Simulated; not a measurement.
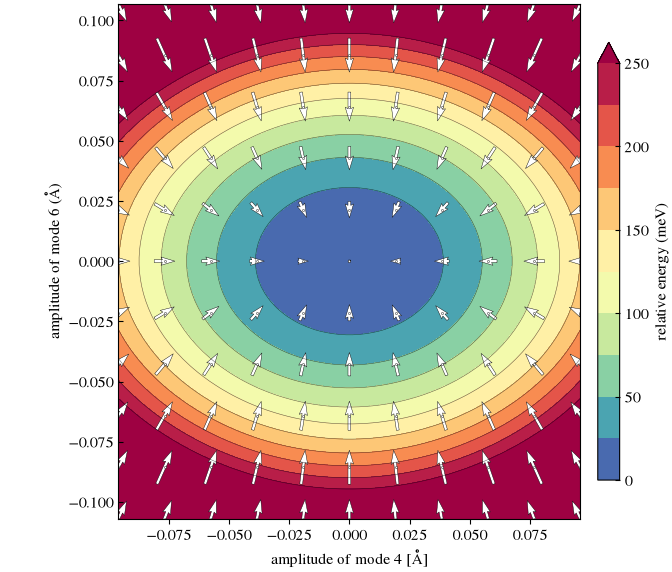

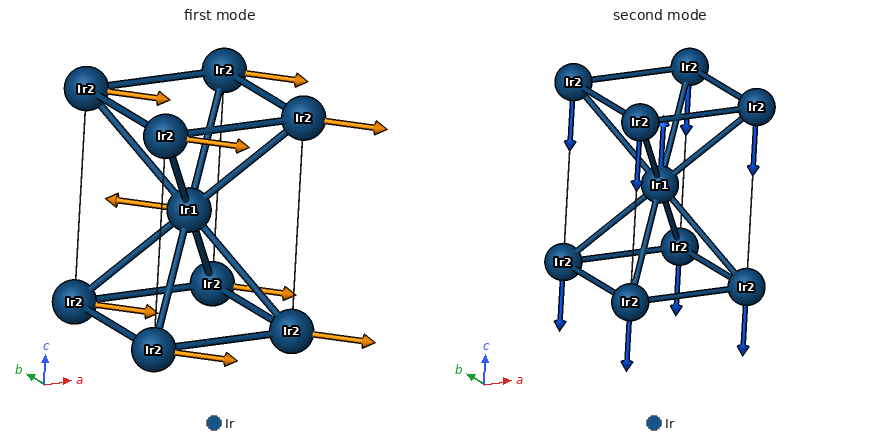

Energy landscape of Ir (Fm-3m, No. 225; 2 atoms in the cell). The energy is mapped over two normal modes frozen in (zone-centre modes of the 2-atom cell of this scan, which folds in the wave vector (0, 1/2, 1/2) of the primitive cell). First axis: amplitude of mode 4 (152 cm⁻¹), largest displacement. Second axis: amplitude of mode 6 (193 cm⁻¹), largest displacement. Nothing is relaxed (the cell and all other modes fixed). The scan uses an 11 × 11 grid; 36 points were computed and 85 follow by symmetry. Points are written as (first, second). All energies are given in meV per cell relative to the lowest grid point. These are results of DFT LDA, scalar-relativistic, plane waves, PAW, not measurements. Settings: cutoff 420 eV, k-mesh 16×16×12 in the order of the run's cell vectors, gaussian smearing 0.15 eV, no spin polarisation.

Drawn: filled contours, dots at the grid points, arrows along the force (downhill), their lengths compressed, one colour for all values above the top of the scale. Between grid points the surface is interpolated. The second picture is the structure at the lowest point

Question: Summarise what can be read from the map.

Answer: The lowest grid point is at (0.000 Å, 0.000 Å). It is the only kind of minimum in the scanned range. The highest grid point, (−0.096 Å, −0.107 Å), lies 517 meV above the lowest.

Time for the 36 points that were run: 13 min on 2 threads of Arm Neoverse N1 (shared host).

PAW datasets: the set soft_1.
